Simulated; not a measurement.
# TiS3 (P2_1/m): a series of runs

One crystal, TiS3, is run at these levels: LDA+U; tasks: single point.

Program: an electronic-structure code. These are calculated values, not measurements. Logs are shortened: lines on timing, memory, paths and dates and some standing lists are left out, and cuts for length are marked.

**1. Starting point**

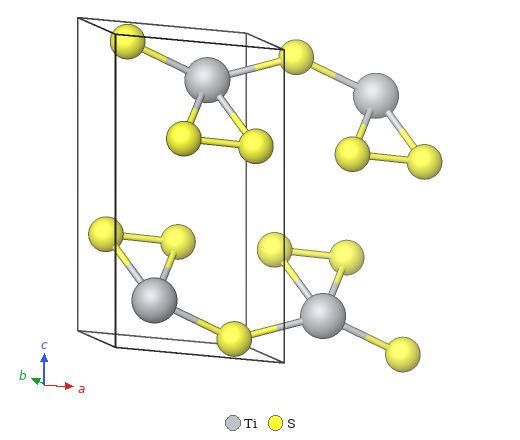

The structure, seen slightly off an axis (titanium light grey, sulfur yellow).

**2. Single point, LDA+U**

input.yaml reads:

```yaml
crystal:
  lattice:
    - [4.9476, 0.0, 0.0]
    - [0.0, 3.3787, 0.0]
    - [-1.159538379, 0.0, 8.6707107643]
  atoms:
    - { symbol: Ti, position: [0.7128, 0.75, 0.849] }
    - { symbol: Ti, position: [0.2872, 0.25, 0.151] }
    - { symbol: S, position: [0.1117, 0.75, 0.327] }
    - { symbol: S, position: [0.8883, 0.25, 0.673] }
    - { symbol: S, position: [0.2399, 0.75, 0.9486] }
    - { symbol: S, position: [0.7601, 0.25, 0.0514] }
    - { symbol: S, position: [0.5386, 0.75, 0.3236] }
    - { symbol: S, position: [0.4614, 0.25, 0.6764] }
hamiltonian:
  xc: lda
  pseudopotentials: { kind: paw }
  hubbard: { sites: [{ species: Ti, l: d, u_eff: 6.0 }] }
kpoints:
  mp_grid: { grid: [5, 6, 3] }
scf:
  occupations: { method: fermi_dirac, width: 0.05 }
output:
  forces: true
  stress: true
  eigenvalues: true
  write_density: true
  write_potential: true
  elf: true
  volumetric_format: npy
```

Potentials or basis: built-in PAW.

On the command line:

```
$ dft run input.yaml --threads 4 --pin off --max-ram 11264MiB --backend cpu --events-out ev --progress --plain --runs-dir out
```

The log of the run:

```text
Warning: RAYON_NUM_THREADS=4 ignored (pool sized by the plan → 4); use --threads N
Ti: projections on atomic orbitals take those of the free atom [Ne] 3s2 3p6 3d2 4s2, of charge +0.00 (hamiltonian.pseudopotentials.projection_atoms); the dataset's partial waves leave at most 4.1e-7 of an orbital's norm unspanned inside its sphere
S: projections on atomic orbitals take those of the free atom [Ne] 3s2 3p4, of charge +0.00 (hamiltonian.pseudopotentials.projection_atoms); the dataset's partial waves leave at most 1.6e-7 of an orbital's norm unspanned inside its sphere
Engine: dft, aarch64-unknown-linux-gnu
Pseudopotentials: kind: paw
Pseudopotential: Ti, paw, valence charge 12, recommended cutoff 420 eV (normal), Ti.paw
Pseudopotential: S, paw, valence charge 6, recommended cutoff 420 eV (normal), S.paw
Functional definition: SPW92
  exchange = slater_x
  correlation = pw_c
Crystal: 8 atoms, lattice volume = 144.944 Å³
Basis set: ecut = 420 eV, 2841 PW (Γ)
Bands: 38, of which v1, the nominal top of the filled ones, is band 30 counted from 1 (29 counted from 0)
Symmetry: 4 space group operations
Space group: P21/m (ITA 11), of the structure as read, at distance tolerance 5.3e-5 Å
k-points: 32 of 90
Non-local potential: Ti, projectors of the file, l = 0: 3, l = 1: 2, l = 2: 3, l = 3: 1
Non-local potential: S, projectors of the file, l = 0: 2, l = 1: 2, l = 2: 2
PAW form: soft (Blöchl's): semilocal exchange-correlation on the pseudo side does not see the compensation charge
PAW frozen core: Ti, regenerated for the run's functional, and the local potential with it (the file was generated under x = pbe(κ = 0.804, μ = 0.2195149727645171), c = pbe(β = 0.06672455060314922))
PAW frozen core: S, regenerated for the run's functional, and the local potential with it (the file was generated under x = pbe(κ = 0.804, μ = 0.2195149727645171), c = pbe(β = 0.06672455060314922))
PAW one-centre angular grid: Ti, 590 points (default); XC on 64 Gauss nodes
PAW one-centre angular grid: S, 110 points (default); XC on 64 Gauss nodes
Initial density: superposition of atomic densities (chi_scale 0.1, normalization cell, long waves of neutral atoms under a Hubbard term (reshape's long-wave potential 0.55 eV rms, cloud 2.65 Å wide))
Initial wavefunctions: pseudopotential atomic-orbital guess
Functional: x = slater, c = lda
SCF iter   1: F=—  HF=-10117.229636 eV  |F-HF|=—  |Δ(HF+E_count)|=         —  Δρ=5.68e-2  dr2=2.08e1  ethr=3.10e-3  ⟨swp⟩=6.2  Hψ=5220  notcnv=0
preconditioner: auto → Resta (q_TF=auto, 2.355 Å⁻¹)  ε∞=8.4  [insulator: Δε(μ)=0.225 eV  Ē_g=7.519 eV  σ=0.050 eV  W_gap=0.78  n_scr=30 (ndim 8)  ℏωp=20.5 eV  f_vac=0.000  D(μ)=0.31/eV (n_scr^D=0)  ε∞_Penn≈8.4]
SCF iter   2: F=—  HF=-10115.468937 eV  |F-HF|=—  |Δ(HF+E_count)|=    1.76e0  Δρ=3.87e-2  dr2=2.57e0  ethr=3.10e-3  ⟨swp⟩=3.2  Hψ=2539  notcnv=0  defer=54
SCF iter   3: F=—  HF=-10115.031329 eV  |F-HF|=—  |Δ(HF+E_count)|=   4.38e-1  Δρ=1.89e-2  dr2=1.55e0  ethr=3.10e-3  ⟨swp⟩=3.4  Hψ=2634  notcnv=0  defer=56
SCF iter   4: F=—  HF=-10114.857614 eV  |F-HF|=—  |Δ(HF+E_count)|=   1.74e-1  Δρ=6.04e-3  dr2=5.14e-2  ethr=2.59e-3  ⟨swp⟩=2.9  Hψ=1933  notcnv=0  defer=53
SCF iter   5: F=—  HF=-10114.855742 eV  |F-HF|=—  |Δ(HF+E_count)|=   1.87e-3  Δρ=2.43e-3  dr2=1.36e-2  ethr=8.57e-5  ⟨swp⟩=3.1  Hψ=2184  notcnv=0  defer=58
SCF iter   6: F=—  HF=-10114.856329 eV  |F-HF|=—  |Δ(HF+E_count)|=   5.87e-4  Δρ=4.09e-4  dr2=4.31e-4  ethr=2.26e-5  ⟨swp⟩=2.1  Hψ=1717  notcnv=0  defer=60
SCF iter   7: F=—  HF=-10114.856388 eV  |F-HF|=—  |Δ(HF+E_count)|=   5.88e-5  Δρ=9.45e-5  dr2=2.06e-5  ethr=7.18e-7  ⟨swp⟩=2.0  Hψ=1630  notcnv=0  defer=60
SCF iter   8: F=—  HF=-10114.856380 eV  |F-HF|=—  |Δ(HF+E_count)|=   7.77e-6  Δρ=5.10e-5  dr2=5.52e-6  ethr=3.44e-8  ⟨swp⟩=2.1  Hψ=2084  notcnv=0  defer=60
SCF iter   9: F=—  HF=-10114.856380 eV  |F-HF|=—  |Δ(HF+E_count)|=   4.35e-7  Δρ=1.13e-5  dr2=2.25e-7  ethr=9.19e-9  ⟨swp⟩=2.7  Hψ=1896  notcnv=0  defer=60
SCF iter  10: F=—  HF=-10114.856380 eV  |F-HF|=—  |Δ(HF+E_count)|=  6.62e-10  Δρ=6.29e-6  dr2=1.03e-7  ethr=1.67e-10  ⟨swp⟩=14.2  Hψ=9156  notcnv=0
SCF iter  11: F=-10114.856380 eV  HF=-10114.856380 eV  |F-HF|=7.20e-10  |Δ(HF+E_count)|=   1.13e-8  Δρ=1.05e-6  dr2=3.20e-9  ethr=1.67e-10  ⟨swp⟩=7.4  Hψ=6718  notcnv=0
SCF 1 converged in 11 iterations: F = -10114.856380 eV  dr2 = 3.20e-9
SCF converged after 11 iterations
Free energy (F): -10114.856380 eV
Harris-Foulkes:  -10114.856380 eV  (|F-HF|=7.20e-10)
Internal energy: -10114.856336 eV  (E = F + TS)
E sigma→0 (E₀):  -10114.856358 eV
Entropy (-TS):   -0.000044 eV (-0.005 meV/atom)
Fermi energy:    8.533685 eV
--- Per-component energies (eV) ---
  E_band       = -406.550731
  E_kinetic    = 1186.448471
  E_local      = -3585.440536  (includes V_loc(G=0)·N_el)
  E_nonlocal   = 195.466815
  E_hartree    = 1466.687638
  E_xc         = -774.055962
  E_vxc        = -773.751472  (∫ρ·V_xc dr)
  E_hubbard    = 10.963083  (on-site DFT+U / exact-exchange correction)
  E_vhub       = 6.544737  (the Hubbard potential's part of the band-sum identity)
  E_paw        = -5406.127737  (= ΣΔE_a)
  E_vpaw       = -369.193249  (= ΣTr[D̂ρ^β])
  E_aug_tail   = 0.000213  (compensation charges beyond the density's cutoff)
  E_ewald      = -3210.369406
  E_core_change = 1.571086  (= ΣΔE_core)
  E_smearing   = -0.000044  (= −TS)
  E_closure    = -0.000000  (closes the sum)
  Σ components = -10114.856380   (vs F -10114.856380, Δ=0.00e0)
--- Forces (eV/Å), atoms counted from 1 ---
  atom   1  Ti     0.15430287     0.00000000    -0.54343516
  atom   2  Ti    -0.15430287    -0.00000000     0.54343516
  atom   3  S      1.01724637     0.00000000    -0.20332870
  atom   4  S     -1.01724637    -0.00000000     0.20332870
  atom   5  S     -0.12388313     0.00000000     0.01244194
  atom   6  S      0.12388313     0.00000000    -0.01244194
  atom   7  S     -0.88273753     0.00000000    -0.07725048
  atom   8  S      0.88273753    -0.00000000     0.07725048
  max |Σ_I F_I| component: 1.11e-16 eV/Å
--- Stress (GPa, compression-positive) ---
       -5.075400      -0.000000       0.533194
       -0.000000       1.113734      -0.000000
        0.533194      -0.000000      -0.536451
  P = ⅓ Tr σ = -1.4994 GPa (-14.994 kbar)
--- Band table (eV; the first three rows and the last of 32) ---
  k-point 0: bands = ["-49.7852", "-49.7830", "-26.4107", "-26.3959", "-26.3005", "-26.2966", "-26.1514", "-26.1403", "-7.4551", "-7.0428", "-5.1584", "-3.2683", "-2.3786", "-2.3316", "1.5017", "1.8492", "2.9547", "3.0746", "3.3373", "4.8426", "4.9564", "5.6118", "5.8655", "6.7519", "7.1836", "7.2791", "7.5773", "7.7104", "8.0292", "8.1760", "9.5379", "9.8876", "10.4421", "10.6414", "10.6506", "10.8470", "10.8958", "10.9425"]
  k-point 1: bands = ["-49.7852", "-49.7831", "-26.4107", "-26.3960", "-26.3005", "-26.2966", "-26.1514", "-26.1403", "-7.3742", "-7.1541", "-5.1132", "-3.2690", "-2.3685", "-2.3411", "1.5803", "1.8341", "2.2902", "2.9594", "4.4125", "4.8030", "4.9851", "5.6422", "5.9074", "6.5902", "6.8030", "7.2735", "7.5825", "7.7053", "7.9557", "8.1612", "9.4715", "10.0006", "10.4384", "10.6497", "10.6568", "10.7948", "10.8714", "10.9370"]
  k-point 2: bands = ["-49.7837", "-49.7821", "-26.4052", "-26.3928", "-26.3248", "-26.3222", "-26.1481", "-26.1385", "-7.2842", "-6.9300", "-4.9910", "-3.2470", "-2.2595", "-2.2170", "1.6459", "1.8385", "3.1473", "3.1855", "3.3324", "4.2773", "4.5617", "5.2112", "5.4978", "6.7331", "6.8959", "7.0095", "7.0327", "7.0686", "7.2404", "7.7681", "10.0793", "10.1307", "10.4366", "10.4694", "10.5865", "10.6920", "10.8708", "10.9961"]
  k-point 31: bands = ["-49.7768", "-49.7768", "-26.4012", "-26.4012", "-26.3854", "-26.3854", "-26.1370", "-26.1370", "-6.3778", "-6.3778", "-3.7428", "-3.7428", "-3.0181", "-3.0181", "2.3192", "2.3192", "3.2964", "3.2964", "4.2370", "4.2370", "4.5136", "4.5136", "4.8594", "4.8594", "6.1392", "6.1392", "6.2762", "6.2762", "6.8011", "6.8011", "9.2764", "9.2764", "10.1172", "10.1172", "10.9508", "10.9508", "11.2038", "11.2038"]
Occupation matrices written to <dir>
```

Run time: 4.7 s. Hardware: 4 threads of Arm Neoverse V2, shared host; peak memory 0.61 GiB.

What came out:

| Property | Result |
| --- | --- |
| Free energy | -10114.8564 eV |
| Pressure | -1.5 GPa |
| Largest force | 1.037 eV/Å |
| Band gap on the k mesh | 0.72 eV, indirect (least direct gap 1.11 eV) |

Forces in eV/Å, atoms in the order of the input:
```
Ti   0.154  0.000 -0.543
Ti  -0.154  0.000  0.543
S    1.017  0.000 -0.203
S   -1.017  0.000  0.203
S   -0.124  0.000  0.012
S    0.124  0.000 -0.012
S   -0.883  0.000 -0.077
S    0.883  0.000  0.077
```

Levels at points of the mesh, in eV from the valence-band top:
```csv
k point,band 27,band 28,band 29,band 30,band 31,band 32,band 33,band 34
"(0.00, 0.00, 0.00)",-0.60,-0.47,-0.15,0.00,1.36,1.71,2.27,2.47
"(0.00, -0.50, 0.00)",-2.32,-2.32,-1.17,-1.17,2.19,2.19,2.61,2.61
```

Eigenvalues of the final occupation matrices:
```
  site  spin  trace               eigenvalues
site 1     1   1.28  0.10 0.23 0.29 0.33 0.34
site 2     1   1.28  0.10 0.23 0.29 0.33 0.34
```

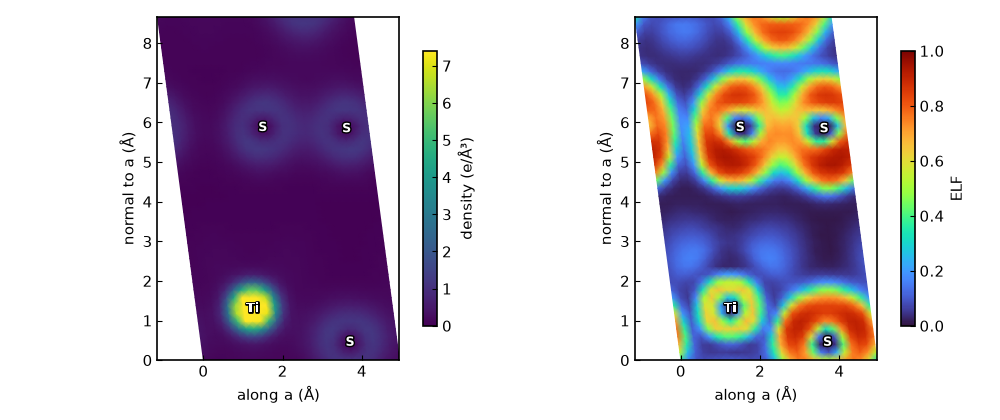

Density (left) and ELF (right) in the ac plane at y = 0.250 (fractional), which holds Ti and S. Only atoms in the plane are labelled; the density scale stops at 7.40 e/Å³. Both are smooth PAW fields of the valence electrons: close to the nuclei they are not physical.

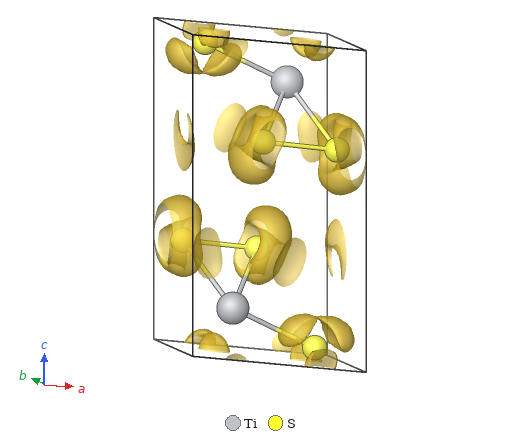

Surface of ELF = 0.85, just under the lower of the main maxima, in one cell; it is cut at the cell's faces.

ELF peaks at 0.94 beside S, off the lines to its neighbours, 1.0 Å from S; 0.91 on the S–Ti line, 0.9 Å from S; 0.91 in the shell around S, 0.8 Å from S.

Caveat: odd divisions of the mesh miss points on the zone boundary, where band edges often lie, so the gap on the mesh can be too wide. A k mesh can miss the band edges.

**3. Single point, LDA+U**

Changes to input.yaml since step 2:

```diff
@@ -17,3 +17,3 @@
   pseudopotentials: { kind: paw }
-  hubbard: { sites: [{ species: Ti, l: d, u_eff: 6.0 }] }
+  hubbard: { sites: [{ species: Ti, l: d, u_eff: 8.0 }] }
 kpoints:
@@ -26,5 +26 @@
   eigenvalues: true
-  write_density: true
-  write_potential: true
-  elf: true
-  volumetric_format: npy
```

Potentials or basis: built-in PAW.

On the command line:

```
$ dft run input.yaml --threads 4 --pin off --max-ram 11264MiB --backend cpu --events-out ev --progress --plain --runs-dir out
```

It took 3.8 s on 4 threads of Arm Neoverse V2, shared host; peak memory 0.61 GiB.

Results (log left out):

```
Free energy            : -10111.2618 eV
Pressure               : 0.0 GPa
Largest force          : 0.948 eV/Å
Band gap on the k mesh : 0.72 eV, indirect (least direct gap 1.18 eV)
```

Forces in eV/Å, atoms in the order of the input:
```
Ti   0.116  0.000 -0.519
Ti  -0.116  0.000  0.519
S    0.941  0.000 -0.116
S   -0.941  0.000  0.116
S   -0.128  0.000 -0.004
S    0.128  0.000  0.004
S   -0.819  0.000  0.003
S    0.819  0.000 -0.003
```

Stress tensor (GPa, compression positive):
```
-3.37  0.00  0.55
 0.00  2.79  0.00
 0.55  0.00  0.53
```

Levels at points of the mesh, in eV from the valence-band top:
```csv
k point,band 28,band 29,band 30,band 31,band 32,band 33
"(0.00, 0.00, 0.00)",-0.54,-0.22,0.00,1.80,2.20,2.31
"(0.00, -0.50, 0.00)",-2.40,-1.22,-1.22,2.26,2.26,2.53
```

Eigenvalues of the final occupation matrices:
| site | spin | trace | eigenvalues |
| --- | --- | --- | --- |
| site 1 | 1 | 1.24 | 0.08 0.21 0.27 0.33 0.35 |
| site 2 | 1 | 1.24 | 0.08 0.21 0.27 0.33 0.35 |

Caveat: odd divisions of the mesh miss points on the zone boundary, where band edges often lie, so the gap on the mesh can be too wide. A k mesh can miss the band edges.
